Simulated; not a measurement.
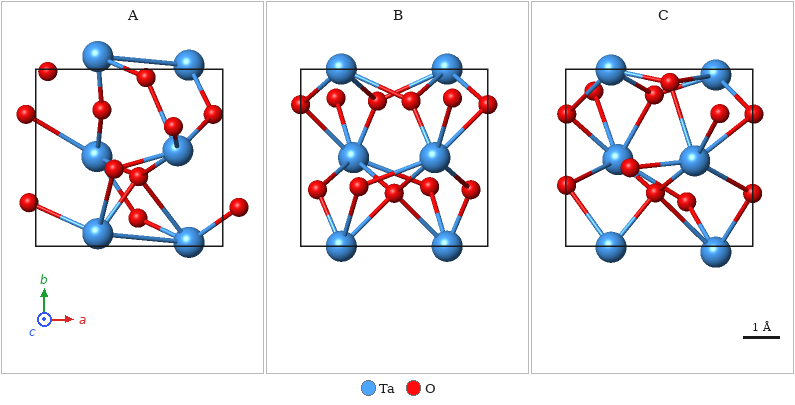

A Born-Oppenheimer molecular dynamics run of a 14-atom cell of Ta₂O₅ (set up in C2), 150 fs long. The cell was cut from the crystal with space group C2. 3 frames in shuffled order; frame B is the first. A ball-and-stick model of the simulation cell, seen along the c axis. Atoms are followed out of the cell. Bonds to atoms that aren't drawn are left out.

Computed with an electronic-structure code, DFT PBEsol, scalar-relativistic, plane waves, PAW. Set-up: plane-wave cutoff 420 eV; k-point mesh 2 × 2 × 2; Fermi-Dirac smearing 0.24 eV; low-accuracy preset; volume 1.15 times that of the reference cell; Langevin thermostat (NVT); set temperature 2800 K; time step 0.75 fs; friction 0.02 per fs.

> Put the frames in order of time.

B, C, A, at 0 fs, 29 fs, 150 fs; the root-mean-square distance from the start grows as 0.00, 0.42, 0.84 Å. In the second half of the run the atoms are, in the root-mean-square, this far from where they began (common drift taken out): O 0.85 Å, Ta 0.50 Å. The run lasts only 150 fs, too short to tell vibration from diffusion.

Limits of the set-up: the program's low-accuracy preset was used.

Cost: 17 min on 1 thread of Arm Neoverse V1 (shared host), peak memory 0.47 GiB.

PAW datasets: the set soft_1.
